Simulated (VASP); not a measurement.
## Run report: GeSi, optical-spectrum calculation (part 3 of 4)

The same run, continued: GeSi (P6₃mc, 4 atoms in the cell); Kohn-Sham DFT of a periodic cell, PBEsol with D3, spin-orbit coupling, VASP PAW PBE potentials, hard, no spin polarisation (VASP 6.6.1); cutoff 900 eV, 6×6×3 k-mesh, Gaussian smearing of 0.05 eV. The structure derives from a Materials Project entry.

Geometry of the input (Å; fractional positions):
```
3.9045  0.0000  0.0000
-1.9522  3.3814  0.0000
0.0000  0.0000  6.4508
Ge 0.3333  0.6667  0.0004
Ge 0.6667  0.3333  0.5004
Si 0.3333  0.6667  0.3746
Si 0.6667  0.3333  0.8746
```

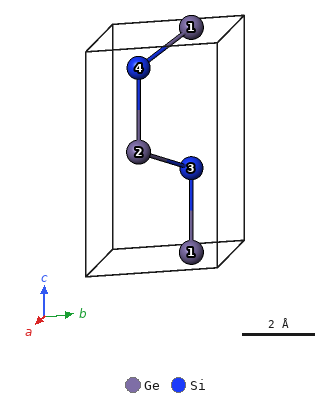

*The structure as given in the input (ball-and-stick view of the cell of the calculation, seen slightly off an axis; atoms are numbered from 1 in the order of the input).*

## Parts of OUTCAR, continued
```
    69.76703     0.00000     0.00000     0.00000    -0.00000     0.00000     0.00000

  frequency dependent      REAL DIELECTRIC FUNCTION (independent particle, no local field effects) density-density
     E(ev)        X           Y           Z          XY          YZ          ZX
  --------------------------------------------------------------------------------------------------------------
     0.00000    20.01837    20.01837    18.35269     0.00000     0.00000    -0.00000
     0.70472    21.41902    21.41902    19.46249     0.00000     0.00000    -0.00000
     1.40943    26.88302    26.88302    25.80520     0.00000     0.00000    -0.00000
     2.11415    21.48871    21.48871    26.85242     0.00000    -0.00000    -0.00000
     2.81887    30.64689    30.64689    22.10916     0.00000     0.00000    -0.00000
     3.52359   -32.37212   -32.37212   -37.92843     0.00000    -0.00000     0.00000
     4.22830   -12.43436   -12.43436    -2.50297     0.00000     0.00000    -0.00000
     4.93302   -12.15177   -12.15177   -17.53385    -0.00000    -0.00000    -0.00000
     5.63774    -3.49037    -3.49037    -4.40262     0.00000    -0.00000     0.00000
     6.34246    -2.85004    -2.85004    -3.87026    -0.00000    -0.00000     0.00000
     7.04717    -8.64518    -8.64518    -6.04661    -0.00000    -0.00000    -0.00000
     7.75189    -5.07829    -5.07829    -2.80840    -0.00000    -0.00000     0.00000
     8.45661    -3.68198    -3.68198    -4.25762    -0.00000    -0.00000     0.00000
     9.16133    -2.71650    -2.71650    -2.74034     0.00000    -0.00000     0.00000
     9.86604    -1.74459    -1.74459    -1.52673    -0.00000    -0.00000     0.00000
    10.57076    -2.03384    -2.03384    -1.66488     0.00000    -0.00000     0.00000
    11.27548    -1.53691    -1.53691    -0.91936     0.00000    -0.00000     0.00000
    11.98020    -1.14682    -1.14682    -0.69628     0.00000    -0.00000    -0.00000
    12.68491    -0.82207    -0.82207    -1.02409     0.00000    -0.00000     0.00000
    13.38963    -0.57984    -0.57984    -0.71871     0.00000     0.00000     0.00000
    14.09435    -0.47369    -0.47369    -0.39388     0.00000     0.00000     0.00000
    14.79907    -0.32897    -0.32897    -0.19233     0.00000     0.00000     0.00000
    15.50378    -0.25632    -0.25632    -0.33874    -0.00000    -0.00000     0.00000
    16.20850    -0.17202    -0.17202    -0.05239    -0.00000    -0.00000     0.00000
    16.91322    -0.04916    -0.04916    -0.01162    -0.00000    -0.00000     0.00000
    17.61794     0.06516     0.06516     0.13233     0.00000    -0.00000     0.00000
    18.32265     0.13542     0.13542     0.17819    -0.00000    -0.00000     0.00000
    19.02737     0.22591     0.22591     0.26479    -0.00000    -0.00000     0.00000
    19.73209     0.26201     0.26201     0.33262    -0.00000    -0.00000     0.00000
    20.43681     0.29392     0.29392     0.35626    -0.00000    -0.00000     0.00000
    21.14152     0.37575     0.37575     0.39785    -0.00000    -0.00000     0.00000
    21.84624     0.44053     0.44053     0.46119    -0.00000    -0.00000     0.00000
    22.55096     0.44970     0.44970     0.47387    -0.00000    -0.00000     0.00000
    23.25568     0.50376     0.50376     0.52948    -0.00000    -0.00000     0.00000
    23.96039     0.55954     0.55954     0.57215    -0.00000    -0.00000     0.00000
    24.66511     0.58640     0.58640     0.60312    -0.00000    -0.00000     0.00000
    25.36983     0.62333     0.62333     0.63967    -0.00000    -0.00000     0.00000
    26.07455     0.64110     0.64110     0.65403    -0.00000    -0.00000     0.00000
    26.77926     0.66550     0.66550     0.67664    -0.00000    -0.00000     0.00000
    27.48398     0.68677     0.68677     0.70724     0.00000    -0.00000     0.00000
    28.18870     0.67617     0.67617     0.68950    -0.00000    -0.00000    -0.00000
    28.89342     0.65023     0.65023     0.66490    -0.00000    -0.00000    -0.00000
    29.59813     0.67348     0.67348     0.68722    -0.00000    -0.00000     0.00000
    30.30285     0.71372     0.71372     0.74036    -0.00000    -0.00000     0.00000
    31.00757     0.72620     0.72620     0.74616    -0.00000    -0.00000     0.00000
    31.71229     0.72625     0.72625     0.73469     0.00000    -0.00000     0.00000
    32.41700     0.72510     0.72510     0.73053    -0.00000    -0.00000    -0.00000
    33.12172     0.74154     0.74154     0.75640    -0.00000    -0.00000     0.00000
    33.82644     0.75413     0.75413     0.77962     0.00000    -0.00000     0.00000
    34.53116     0.78842     0.78842     0.82137     0.00000    -0.00000     0.00000
    35.23587     0.77374     0.77374     0.78658    -0.00000    -0.00000     0.00000
    35.94059     0.79902     0.79902     0.81410    -0.00000     0.00000     0.00000
    36.64531     0.78165     0.78165     0.78768    -0.00000     0.00000     0.00000
    37.35003     0.79513     0.79513     0.79557    -0.00000    -0.00000     0.00000
    38.05474     0.80482     0.80482     0.81371    -0.00000    -0.00000     0.00000
    38.75946     0.81676     0.81676     0.82959    -0.00000     0.00000     0.00000
    39.46418     0.82650     0.82650     0.84265    -0.00000     0.00000     0.00000
    40.16890     0.80647     0.80647     0.81963     0.00000    -0.00000     0.00000
    40.87361     0.82389     0.82389     0.83217    -0.00000    -0.00000     0.00000
    41.57833     0.84081     0.84081     0.84226    -0.00000    -0.00000     0.00000
    42.28305     0.83740     0.83740     0.84555     0.00000    -0.00000     0.00000
    42.98777     0.83895     0.83895     0.83956     0.00000    -0.00000     0.00000
    43.69248     0.84539     0.84539     0.85415    -0.00000    -0.00000     0.00000
    44.39720     0.85675     0.85675     0.86174    -0.00000    -0.00000     0.00000
    45.10192     0.86896     0.86896     0.86559     0.00000    -0.00000     0.00000
    45.80664     0.86121     0.86121     0.86502    -0.00000    -0.00000     0.00000
    46.51135     0.86479     0.86479     0.87220    -0.00000     0.00000     0.00000
    47.21607     0.86967     0.86967     0.86844    -0.00000    -0.00000     0.00000
    47.92079     0.86597     0.86597     0.86727    -0.00000    -0.00000     0.00000
    48.62551     0.87447     0.87447     0.87833     0.00000    -0.00000     0.00000
    49.33022     0.89318     0.89318     0.90173    -0.00000     0.00000     0.00000
    50.03494     0.87532     0.87532     0.87605     0.00000    -0.00000     0.00000
    50.73966     0.89290     0.89290     0.89757    -0.00000    -0.00000     0.00000
    51.44438     0.87901     0.87901     0.88436    -0.00000    -0.00000     0.00000
    52.14909     0.87925     0.87925     0.87882    -0.00000    -0.00000     0.00000
    52.85381     0.89831     0.89831     0.90486    -0.00000    -0.00000     0.00000
    53.55853     0.86744     0.86744     0.87210    -0.00000    -0.00000     0.00000
    54.26325     0.86572     0.86572     0.86837    -0.00000    -0.00000     0.00000
    54.96796     0.87215     0.87215     0.87004     0.00000    -0.00000     0.00000
    55.67268     0.86299     0.86299     0.87087    -0.00000    -0.00000     0.00000
    56.37740     0.86790     0.86790     0.87580     0.00000    -0.00000     0.00000
    57.08212     0.87248     0.87248     0.87945    -0.00000    -0.00000     0.00000
    57.78683     0.88163     0.88163     0.88614    -0.00000    -0.00000     0.00000
    58.49155     0.88821     0.88821     0.89264    -0.00000    -0.00000     0.00000
    59.19627     0.89418     0.89418     0.89818    -0.00000    -0.00000     0.00000
    59.90099     0.89873     0.89873     0.90251    -0.00000    -0.00000     0.00000
    60.60570     0.90259     0.90259     0.90620    -0.00000    -0.00000     0.00000
    61.31042     0.90600     0.90600     0.90947    -0.00000    -0.00000     0.00000
    62.01514     0.90908     0.90908     0.91244    -0.00000    -0.00000     0.00000
    62.71986     0.91190     0.91190     0.91516    -0.00000    -0.00000     0.00000
    63.42457     0.91451     0.91451     0.91768    -0.00000    -0.00000     0.00000
    64.12929     0.91695     0.91695     0.92003    -0.00000    -0.00000     0.00000
    64.83401     0.91924     0.91924     0.92224    -0.00000    -0.00000     0.00000
    65.53873     0.92140     0.92140     0.92433    -0.00000    -0.00000     0.00000
    66.24344     0.92344     0.92344     0.92630    -0.00000    -0.00000     0.00000
    66.94816     0.92538     0.92538     0.92817    -0.00000    -0.00000     0.00000
    67.65288     0.92723     0.92723     0.92996    -0.00000    -0.00000     0.00000
    68.35760     0.92900     0.92900     0.93166    -0.00000    -0.00000     0.00000
    69.06231     0.93068     0.93068     0.93329    -0.00000    -0.00000     0.00000
    69.76703     0.93230     0.93230     0.93485    -0.00000    -0.00000     0.00000

  frequency dependent IMAGINARY DIELECTRIC FUNCTION (independent particle, no local field effects) current-current
     E(ev)      X         Y         Z        XY        YZ        ZX
  --------------------------------------------------------------------------------------------------------------
     0.00000     0.00001     0.00001     0.00000    -0.00000     0.00000    -0.00000
     0.70472     0.00000     0.00000     0.00000     0.00000     0.00000     0.00000
     1.40943    13.67918    13.67918     0.78626     0.00000     0.00000     0.00000
     2.11415    22.25438    22.25438     0.38295     0.00000     0.00000    -0.00000
     2.81887     0.22517     0.22517     2.20288     0.00000    -0.00000    -0.00000
     3.52359   108.48138   108.48138    11.46292     0.00000    -0.00000     0.00000
     4.22830    13.76943    13.76943    32.57606     0.00000     0.00000     0.00000
     4.93302     7.63466     7.63466     7.22669    -0.00000     0.00000     0.00000
     5.63774     7.79659     7.79659     6.56122     0.00000     0.00000     0.00000
     6.34246     8.98326     8.98326     8.12233     0.00000     0.00000    -0.00000
     7.04717     4.44928     4.44928     2.27453     0.00000    -0.00000     0.00000
     7.75189     0.74972     0.74972     0.88333    -0.00000     0.00000     0.00000
     8.45661     1.16861     1.16861     0.77450     0.00000     0.00000     0.00000
     9.16133     0.76237     0.76237     0.99013     0.00000    -0.00000     0.00000
     9.86604     0.56231     0.56231     2.01292     0.00000     0.00000     0.00000
    10.57076     1.90599     1.90599     1.02598     0.00000     0.00000     0.00000
    11.27548     0.44057     0.44057     1.01642     0.00000     0.00000     0.00000
    11.98020     0.28735     0.28735     0.57653    -0.00000    -0.00000    -0.00000
    12.68491     0.10001     0.10001     0.15979     0.00000     0.00000     0.00000
    13.38963     0.43323     0.43323     0.18843     0.00000     0.00000     0.00000
    14.09435     0.30571     0.30571     0.45987     0.00000     0.00000     0.00000
    14.79907     0.20751     0.20751     0.58687     0.00000     0.00000    -0.00000
    15.50378     0.33830     0.33830     0.21029     0.00000     0.00000     0.00000
    16.20850     0.15496     0.15496     0.09644     0.00000     0.00000     0.00000
    16.91322     0.07241     0.07241     0.08129     0.00000     0.00000     0.00000
    17.61794     0.07549     0.07549     0.05752     0.00000     0.00000     0.00000
    18.32265     0.06626     0.06626     0.07263     0.00000     0.00000     0.00000
    19.02737     0.11334     0.11334     0.09967     0.00000    -0.00000     0.00000
    19.73209     0.07892     0.07892     0.07216     0.00000    -0.00000     0.00000
    20.43681     0.05552     0.05552     0.05839     0.00000     0.00000     0.00000
    21.14152     0.03647     0.03647     0.03540     0.00000     0.00000     0.00000
    21.84624     0.05790     0.05790     0.07136     0.00000     0.00000     0.00000
    22.55096     0.03251     0.03251     0.03731     0.00000     0.00000     0.00000
    23.25568     0.03961     0.03961     0.02114     0.00000     0.00000    -0.00000
    23.96039     0.04965     0.04965     0.04195     0.00000     0.00000     0.00000
    24.66511     0.04045     0.04045     0.06275     0.00000     0.00000     0.00000
    25.36983     0.04206     0.04206     0.03145     0.00000     0.00000     0.00000
    26.07455     0.06326     0.06326     0.05126     0.00000     0.00000     0.00000
    26.77926     0.02744     0.02744     0.03481     0.00000     0.00000     0.00000
    27.48398     0.05205     0.05205     0.04744     0.00000     0.00000     0.00000
    28.18870     0.13075     0.13075     0.12794     0.00000    -0.00000     0.00000
    28.89342     0.08244     0.08244     0.11098    -0.00000    -0.00000    -0.00000
    29.59813     0.03479     0.03479     0.03287    -0.00000     0.00000     0.00000
    30.30285     0.03661     0.03661     0.03921     0.00000    -0.00000     0.00000
    31.00757     0.04208     0.04208     0.04848    -0.00000     0.00000     0.00000
    31.71229     0.05408     0.05408     0.06167    -0.00000     0.00000     0.00000
    32.41700     0.09607     0.09607     0.08294     0.00000     0.00000     0.00000
    33.12172     0.04325     0.04325     0.04007     0.00000     0.00000     0.00000
    33.82644     0.05265     0.05265     0.04728     0.00000     0.00000     0.00000
    34.53116     0.05234     0.05234     0.05919    -0.00000     0.00000     0.00000
    35.23587     0.06062     0.06062     0.07324     0.00000    -0.00000     0.00000
    35.94059     0.03691     0.03691     0.03911     0.00000     0.00000     0.00000
    36.64531     0.05431     0.05431     0.05878     0.00000     0.00000    -0.00000
    37.35003     0.05461     0.05461     0.05101     0.00000    -0.00000     0.00000
    38.05474     0.06023     0.06023     0.04735     0.00000    -0.00000     0.00000
    38.75946     0.01764     0.01764     0.01866     0.00000     0.00000    -0.00000
    39.46418     0.02255     0.02255     0.01902    -0.00000     0.00000     0.00000
    40.16890     0.03152     0.03152     0.04351     0.00000     0.00000    -0.00000
    40.87361     0.03329     0.03329     0.04180     0.00000    -0.00000     0.00000
    41.57833     0.00505     0.00505     0.00411    -0.00000     0.00000     0.00000
    42.28305     0.04274     0.04274     0.03987     0.00000     0.00000     0.00000
    42.98777     0.05004     0.05004     0.05459     0.00000    -0.00000    -0.00000
    43.69248     0.02574     0.02574     0.02241    -0.00000     0.00000     0.00000
    44.39720     0.01931     0.01931     0.03367     0.00000     0.00000     0.00000
    45.10192     0.03246     0.03246     0.02520     0.00000     0.00000     0.00000
    45.80664     0.01721     0.01721     0.01628     0.00000     0.00000    -0.00000
    46.51135     0.02543     0.02543     0.03359    -0.00000     0.00000     0.00000
    47.21607     0.02382     0.02382     0.01939    -0.00000     0.00000     0.00000
    47.92079     0.02196     0.02196     0.02510     0.00000     0.00000     0.00000
    48.62551     0.03443     0.03443     0.02307     0.00000     0.00000     0.00000
    49.33022     0.02540     0.02540     0.02515     0.00000     0.00000     0.00000
    50.03494     0.06884     0.06884     0.06689     0.00000     0.00000     0.00000
    50.73966     0.02329     0.02329     0.01910     0.00000     0.00000     0.00000
    51.44438     0.04370     0.04370     0.05951     0.00000     0.00000    -0.00000
    52.14909     0.02017     0.02017     0.00971     0.00000     0.00000     0.00000
    52.85381     0.05367     0.05367     0.04689     0.00000     0.00000    -0.00000
    53.55853     0.03621     0.03621     0.04673     0.00000    -0.00000     0.00000
    54.26325     0.02242     0.02242     0.03093     0.00000     0.00000    -0.00000
    54.96796     0.02205     0.02205     0.01759     0.00000     0.00000     0.00000
    55.67268     0.03589     0.03589     0.02611     0.00000     0.00000     0.00000
    56.37740     0.01050     0.01050     0.00925    -0.00000     0.00000     0.00000
    57.08212     0.00173     0.00173     0.00101     0.00000     0.00000     0.00000
    57.78683     0.00072     0.00072     0.00093     0.00000    -0.00000     0.00000
    58.49155     0.00008     0.00008     0.00006     0.00000     0.00000     0.00000
    59.19627     0.00000     0.00000     0.00000     0.00000     0.00000     0.00000
    59.90099     0.00000     0.00000     0.00000     0.00000     0.00000     0.00000
    60.60570     0.00000     0.00000     0.00000     0.00000     0.00000     0.00000
    61.31042     0.00000     0.00000     0.00000     0.00000     0.00000     0.00000
    62.01514     0.00000     0.00000     0.00000     0.00000     0.00000     0.00000
    62.71986     0.00000     0.00000     0.00000     0.00000     0.00000     0.00000
    63.42457     0.00000     0.00000     0.00000     0.00000     0.00000     0.00000
    64.12929     0.00000     0.00000     0.00000     0.00000     0.00000     0.00000
    64.83401     0.00000     0.00000     0.00000     0.00000     0.00000     0.00000
    65.53873     0.00000     0.00000     0.00000     0.00000     0.00000     0.00000
    66.24344     0.00000     0.00000     0.00000     0.00000     0.00000     0.00000
    66.94816     0.00000     0.00000     0.00000     0.00000     0.00000     0.00000
    67.65288     0.00000     0.00000     0.00000     0.00000     0.00000     0.00000
    68.35760     0.00000     0.00000     0.00000     0.00000     0.00000     0.00000
    69.06231     0.00000     0.00000     0.00000     0.00000     0.00000     0.00000
    69.76703     0.00000     0.00000     0.00000     0.00000     0.00000     0.00000
```

Time and hardware: the VASP run behind this (4 atoms in its input) took 19 min of wall time on one MPI rank of Intel Xeon Platinum 8488C (Sapphire Rapids). Command: `mpirun -np 1 vasp_ncl > vasp.out`. The host was shared with other jobs.
